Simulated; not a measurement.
System: AlRu, space group Pm-3m (No. 221).

Structure:
```yaml
crystal:
  lattice:
    - [0.00000, -2.97641, 0.00000]
    - [0.00000, 0.00000, -2.97641]
    - [8.92922, 0.00000, 0.00000]
  atoms:
    - { symbol: Al, position: [0.00000, 0.00000, 0.24998] }
    - { symbol: Al, position: [0.00000, 0.00000, 0.58332] }
    - { symbol: Al, position: [0.00000, 0.00000, 0.91665] }
    - { symbol: Ru, position: [0.50000, 0.50000, 0.08332] }
    - { symbol: Ru, position: [0.50000, 0.50000, 0.41665] }
    - { symbol: Ru, position: [0.50000, 0.50000, 0.74998] }
```

Computed with an electronic-structure code: rigid slide of a crystal across a plane by tilting cell vector c, one fault a cell, unrelaxed, by plane-wave density functional theory with PAW datasets, free energies less that of the undisturbed cell; scalar-relativistic. Level: PBEsol, no spin polarisation.

wave cutoff 420 eV; k mesh 20×20×7; occupations Gaussian; smearing width 0.15 eV; k shift (0, 0, 0) (mesh steps); start relaxed; height of the cut 0 (fraction of cell vector c); slip vector (1, 0) (multiples of cell vectors a and b).

The points at slip 0.6 and 0.8 follow from computed ones by symmetry.

What does the calculation give for the fault energy and shear traction against slip? The slip takes the values 0.0, 0.1, 0.2, 0.4, 0.6, 0.8.

The highest fault energy among the points, a lower bound to the barrier to rigid slip along this vector, is 3700 mJ/m² at slip 0.4; no local minimum, hence no metastable fault, shows among the points. The shear traction goes from 0.00 GPa at slip 0.0 to −40.45 GPa at 0.8, not monotonically, with a high of 40.45 GPa at 0.2.

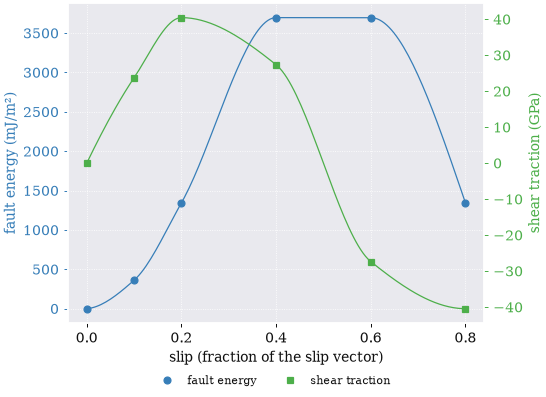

Run times: 4 of the runs behind this (PBEsol single point; inputs of 6 atoms) took 14 to 81 s of wall time each, on 2 threads of Intel Xeon Platinum 8259CL (Skylake/Cascade Lake). Launch command: `dft run input.yaml --threads 2 --pin off --max-ram 5120MiB --backend cpu --events-out ev --progress --plain --runs-dir out`. The hosts were shared, so the times are rough. The program was a development build.
